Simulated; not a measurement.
InGaN₂

The calculation's input:

```
crystal:
  lattice:
    - [3.3992882054, 0.0, 0.0]
    - [-1.6996441027, 2.9438699407, 0.0]
    - [0.0, 0.0, 5.551613]
  atoms:
    - { symbol: In, position: [0.0, 0.0, 0.998402] }
    - { symbol: Ga, position: [0.66666667, 0.33333333, 0.495356] }
    - { symbol: "N", position: [0.66666667, 0.33333333, 0.145617] }
    - { symbol: "N", position: [0.0, 0.0, 0.602224] }
basis:
  ecutwfc: 420
kpoints:
  mp_grid: { grid: [12, 12, 6] }
hamiltonian:
  xc: pbesol
scf:
  occupations: { method: gaussian, width: 0.01 }
output:
  forces: true
  stress: true
  eigenvalues: true
  write_density: true
  write_potential: true
  elf: true
  volumetric_format: npy
relax:
  adjacent_minimum: "off"
  f_tol: 0.005
  max_steps: 80
  cell: { stress_tol: 0.05 }
```

Launched as:

```sh
dft run input.yaml --threads 2 --pin off --max-ram 5120MiB --backend cpu --events-out ev --progress --plain --runs-dir out
```

Below, planes, directions and counts refer to the conventional cell (a = 3.35 Å, b = 3.35 Å, c = 5.50 Å, α = 90.00°, β = 90.00°, γ = 120.00°).

The fields are those of the run's last geometry, not of the input's.

Space group P3m1; a cell that goes back to a database of computed crystals (as listed there, or changed since), not necessarily the ambient phase.

Computed with an electronic-structure code, DFT PBEsol, scalar-relativistic, plane waves, PAW.

Core electrons are frozen (PAW), and the valence fields are smoothed inside the atomic spheres.

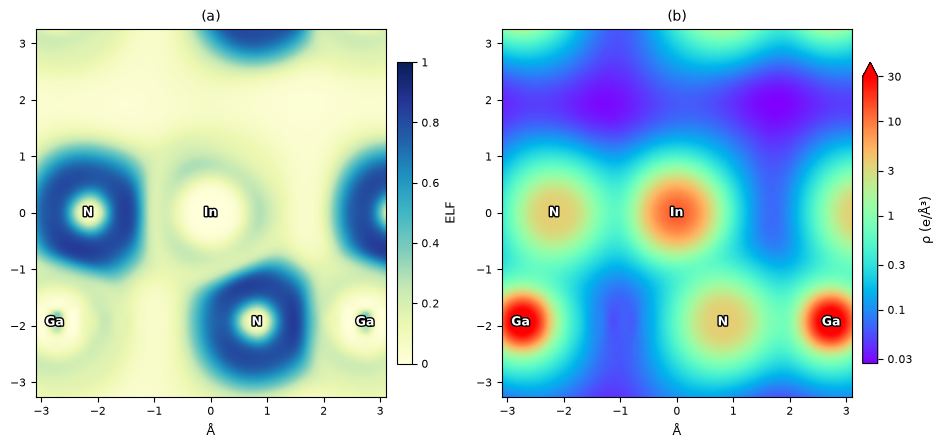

Figure 1. (a) ELF; (b) valence charge density (pseudo) on the (110) plane of the conventional cell.

Q: What do the fields say about this system?

A: Atoms in the plane: In, Ga and N.
Ga–N (1.92 Å): ρ is about 0.81 e/Å³ halfway; the ELF peaks at about 0.85 in the valence shell of N, 0.6 Å from its nucleus, and is about 0.50 at the midpoint.
In–N (2.10 Å): ρ at the midpoint is about 0.65 e/Å³; the ELF peaks at about 0.85 in the valence shell of N, 0.7 Å from its nucleus, and is about 0.25 at the midpoint: no localised pair shows between them.
Ga–N (2.02 Å): the density is about 0.64 e/Å³ at the midpoint; the ELF peaks at about 0.85 in the valence shell of N, 0.7 Å from its nucleus, and is about 0.45 at the midpoint.
In–N (2.17 Å): ρ is about 0.57 e/Å³ halfway; the ELF peaks at about 0.85 in the valence shell of N, 0.7 Å from its nucleus, and is about 0.25 at the midpoint: no localised pair shows between them.
Between the atoms the lowest density in this plane is 0.03 e/Å³.

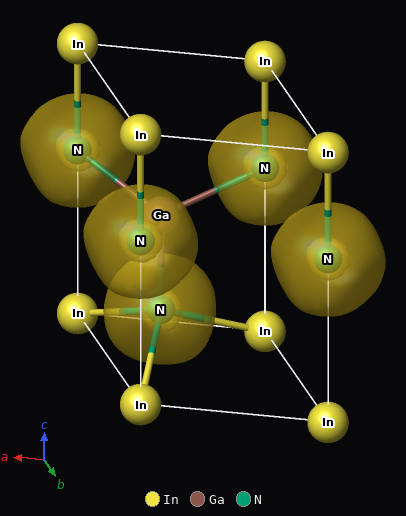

Figure 2. Isosurface of the ELF at 0.6 (yellow), seen at an oblique angle. Core shells and regions of very low density are left out. Sticks mark near contacts.

Q: Identify the bonds, lone pairs and shells in this picture.

A: At this value the surface marks out two regions wrapped around N (the valence shell of each), counted in one cell of 4 atoms. Regions shared between cells count once.

Q: Metal or insulator at this level of theory?

A: It is gapped, with a Kohn–Sham gap of 0.31 eV at the computed k-points (the band edges may lie off the mesh, which would make the gap smaller).
